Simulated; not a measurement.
# A series of single points on Ti3AlC

System: Ti3AlC (Pm-3m, 5 atoms in the cell).
Method: DFT PBE, scalar-relativistic, plane waves, PAW, no spin polarisation.

The 6 runs differ only in the geometry, by an even scaling of the cell at fixed fractional positions. The structure derives from a Materials Project entry.

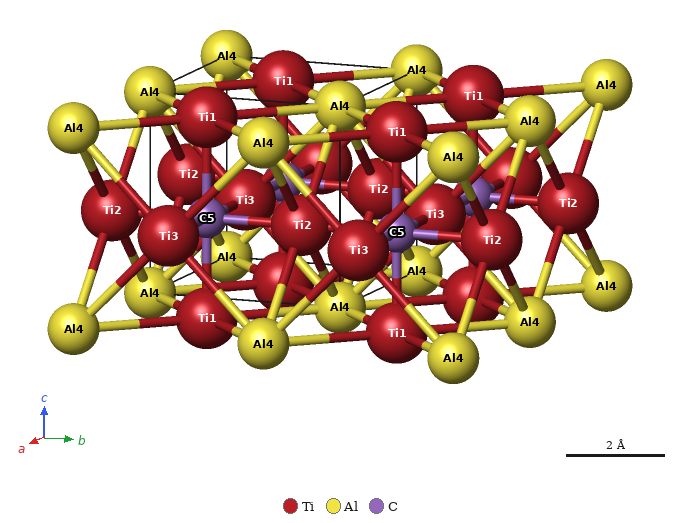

Figure 1. The structure of run 4 (ball-and-stick view of the cell of the calculation, repeated 2 × 2 × 1, seen slightly off an axis; atoms are numbered from 1 in the order of the input).

**Input of run 4**
```yaml
crystal:
  lattice:
    - [4.2202574473, 0.0, 0.0]
    - [0.0, 4.2202574473, 0.0]
    - [0.0, 0.0, 4.2202574473]
  atoms:
    - { symbol: Ti, position: [0.5, 0.5, 0.0] }
    - { symbol: Ti, position: [0.5, 0.0, 0.5] }
    - { symbol: Ti, position: [0.0, 0.5, 0.5] }
    - { symbol: Al, position: [0.0, 0.0, 0.0] }
    - { symbol: C, position: [0.5, 0.5, 0.5] }
basis:
  ecutwfc: 420
kpoints:
  mp_grid: { grid: [8, 8, 8] }
hamiltonian:
  xc: pbe
scf:
  occupations: { method: gaussian, width: 0.1 }
output:
  forces: true
  stress: true
  eigenvalues: true
```

Command:
```bash
dft run input.yaml --threads 1 --pin off --max-ram 2560MiB --backend cpu --events-out ev --progress --plain --runs-dir out
```

Run 2 differs from it as follows:
```diff
-    - [4.2202574473, 0.0, 0.0]
-    - [0.0, 4.2202574473, 0.0]
-    - [0.0, 0.0, 4.2202574473]
+    - [4.0495521932, 0.0, 0.0]
+    - [0.0, 4.0495521932, 0.0]
+    - [0.0, 0.0, 4.0495521932]
```

**Results, with one run withheld**

```csv
run,volume per atom (Å³),"free energy per atom, from the lowest run given (meV)",pressure (GPa)
1,12.844,118.12,25.24
2,13.282,?,?
3,14.157,0.64,4.96
4,15.033,0.00,−4.26
5,15.471,16.77,−7.92
6,16.055,53.34,−12.01
```

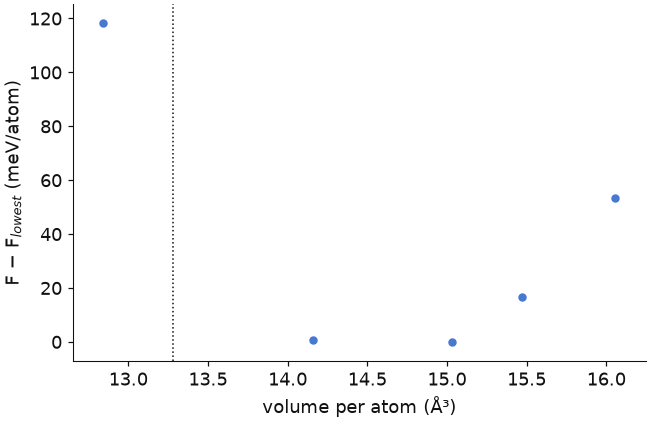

Figure 2. Free energy per atom of the runs given; the dotted line marks run 2.

Fit the runs given and predict run 2.

A cubic polynomial in V^(−2/3) (the Birch–Murnaghan form), fitted to the 5 runs given, misses them by under 0.01 meV per atom. With x = V^(−2/3) − 0.16712 Å⁻², it reads F = −5.9005 − 359.12 x + 5.5838e+05 x² + 69968 x³ (meV per atom). At run 2 it gives 60.01 meV per atom, and the run itself gives 60.09. The slope of the fit gives a pressure −dF/dV of 17.43 GPa there, and the run prints 17.43 GPa. The fit has its minimum at 14.595 Å³ per atom, where V d²F/dV² gives 153 GPa: the bulk modulus at this level, since symmetry fixes the shape and the positions.

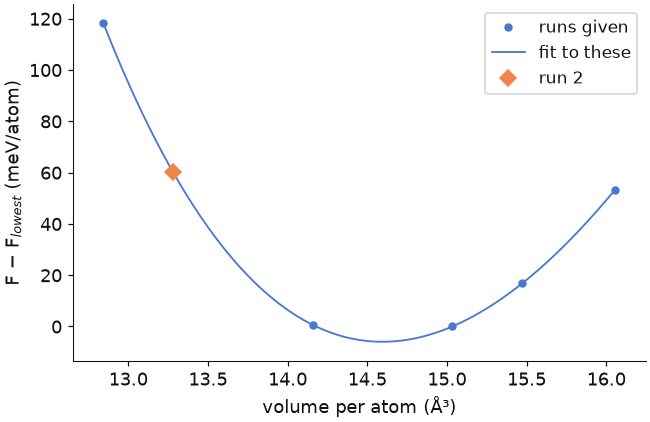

Figure 3. The fit and the withheld run.

**Output, shortened to warnings, some set-up lines, iterations and results (run 2)**
```
Basis set: ecut = 420 eV, 1309 PW (Γ), exchange–correlation on 60×60×60 points (8 copies of the dense FFT grid, shifted against one another)
Symmetry: 48 space group operations
k-points: 35 of 512
Initial density: superposition of atomic densities (neutral atoms: chi_scale 0, normalization atom), corrected by the library's trained network
[...]
SCF iter   1: F=—  HF=-8290.155838 eV  |F-HF|=—  |Δ(HF+E_count)|=         —  Δρ=7.36e-3  dr2=5.50e-2  ethr=1.77e-3  ⟨swp⟩=4.9  Hψ=3944  notcnv=0
SCF iter   2: F=—  HF=-8290.144790 eV  |F-HF|=—  |Δ(HF+E_count)|=   1.10e-2  Δρ=2.53e-3  dr2=7.59e-3  ethr=1.28e-4  ⟨swp⟩=2.0  Hψ=1346  notcnv=0
SCF iter   3: F=—  HF=-8290.143186 eV  |F-HF|=—  |Δ(HF+E_count)|=   1.60e-3  Δρ=6.73e-4  dr2=5.03e-4  ethr=1.77e-5  ⟨swp⟩=2.0  Hψ=1156  notcnv=0  defer=1
SCF iter   4: F=—  HF=-8290.143080 eV  |F-HF|=—  |Δ(HF+E_count)|=   1.05e-4  Δρ=2.42e-4  dr2=5.43e-5  ethr=1.17e-6  ⟨swp⟩=2.0  Hψ=1177  notcnv=0  defer=1
SCF iter   5: F=—  HF=-8290.142940 eV  |F-HF|=—  |Δ(HF+E_count)|=   1.40e-4  Δρ=4.63e-5  dr2=1.40e-6  ethr=1.26e-7  ⟨swp⟩=2.0  Hψ=1245  notcnv=0  defer=1
SCF iter   6: F=-8290.142940 eV  HF=-8290.142940 eV  |F-HF|=5.20e-8  |Δ(HF+E_count)|=   3.00e-7  Δρ=9.44e-6  dr2=7.60e-8  ethr=2.33e-10  ⟨swp⟩=7.8  Hψ=3779  notcnv=0
SCF 1 converged in 6 iterations: F = -8290.142940 eV  dr2 = 7.60e-8
SCF converged after 6 iterations
Free energy (F): -8290.142940 eV
Harris-Foulkes:  -8290.142940 eV  (|F-HF|=5.20e-8)
Internal energy: -8290.129075 eV  (E = F + TS)
E sigma→0 (E₀):  -8290.136008 eV
Entropy (-TS):   -0.013865 eV (-2.773 meV/atom)
Fermi energy:    13.691482 eV
--- Per-component energies (eV) ---
  E_band       = -416.440253
  E_kinetic    = 944.173611
  E_local      = -2947.078906  (includes V_loc(G=0)·N_el)
  E_nonlocal   = 60.165680
  E_hartree    = 1256.412812
  E_xc         = -386.478254
  E_vxc        = -462.834784  (∫ρ·V_xc dr)
  E_paw        = -3710.101740  (= ΣΔE_a)
  E_vpaw       = -523.694549  (= ΣTr[D̂ρ^β])
  E_aug_tail   = 0.000365  (compensation charges beyond the density's cutoff)
  E_ewald      = -3507.222643
  E_smearing   = -0.013865  (= −TS)
  E_closure    = -0.000000  (closes the sum)
  Σ components = -8290.142940   (vs F -8290.142940, Δ=0.00e0)
--- Forces (eV/Å), atoms counted from 1 ---
  atom   1  Ti    -0.00000000    -0.00000000    -0.00000000
  atom   2  Ti     0.00000000    -0.00000000     0.00000000
  atom   3  Ti     0.00000000     0.00000000     0.00000000
  atom   4  Al    -0.00000000     0.00000000     0.00000000
  atom   5  C      0.00000000    -0.00000000    -0.00000000
  max |Σ_I F_I| component: 5.25e-29 eV/Å
--- Stress (GPa, compression-positive) ---
       17.426322       0.000000       0.000000
        0.000000      17.426322      -0.000000
       -0.000000       0.000000      17.426322
  P = ⅓ Tr σ = 17.4263 GPa (174.263 kbar)
```

Time and hardware: 6 timed runs behind this (PBE single point; inputs of 5 atoms) took 1.7 to 2.1 s of wall time each (median 1.9 s), on one thread of Intel Xeon 6975P-C (Granite Rapids). The hosts were shared with other jobs. The program was a development build.
